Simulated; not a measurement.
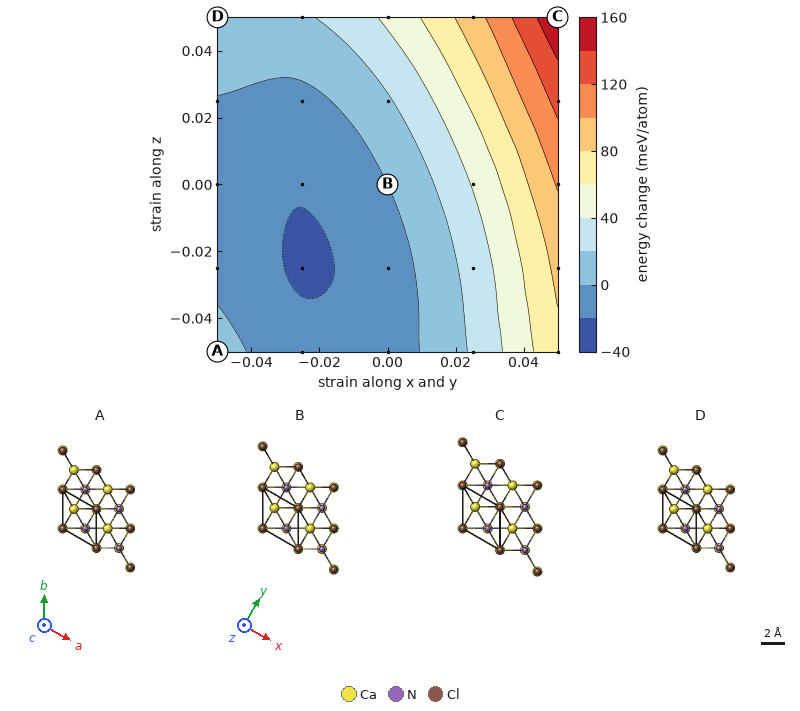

Solid Ca$_{2}$NCl (R-3m): the cell is strained equally along x and y and separately along z, with the atoms kept at their fractional coordinates. x, y and z are the Cartesian axes of the input. The map is interpolated between the computed points (dots). The lettered frames are marked on it. The picture is a ball-and-stick view of the conventional cell (3 times the calculation's cell), repeated 2 × 2 × 1 with one cell outlined, seen along the c axis. Lengths and directions refer to the drawn axes.

These are results of DFT LDA, scalar-relativistic, plane waves, PAW, not measurements. Settings: plane-wave cutoff 420 eV; k-point mesh 9 × 9 × 9; occupations gaussian; smearing width 0.05 eV; no spin polarisation. Energies (free energies at the smearing named) are counted from the cell as listed in its source, which wasn't relaxed.

### Where is the lowest point of the map, and what else does it tell?

In pairs of (strain along x and y; strain along z): the lowest computed point lies at (−0.025, −0.025) (−21.6 meV/atom), the highest at (0.050, 0.050) (156.1 meV/atom). The valley is tilted: raising the in-plane strain is made harder by raising the strain along z. Over the ranges scanned the energy rises more along the first axis, the in-plane strain. The pressure runs from −10.8 GPa at (0.050, 0.050) to 7.8 GPa at (−0.050, −0.050). The frames lie at A (−0.050, −0.050): 9.8 meV/atom, B (0.000, 0.000): 0.0 meV/atom, C (0.050, 0.050): 156.1 meV/atom, D (−0.050, 0.050): 17.1 meV/atom.

The computed points:

Rows: strain along x and y; columns: strain along z; values in meV/atom; a dash marks a point that wasn't computed.

```csv
,−0.050,−0.025,0.000,0.025,0.050
−0.050,9.8,−5.3,−8.6,−1.0,17.1
−0.025,−14.7,−21.6,−18.1,−4.7,17.9
0.000,−8.8,−9.0,0.0,17.8,44.0
0.025,22.6,27.7,41.1,–,91.2
0.050,75.2,84.6,101.5,125.4,156.1
```

Cost: 24 of the runs behind this (LDA single point; inputs of 4 atoms) took 2 to 2.8 s of wall time each (median 2.6 s), on one thread (processor not recorded). The program was a development build.
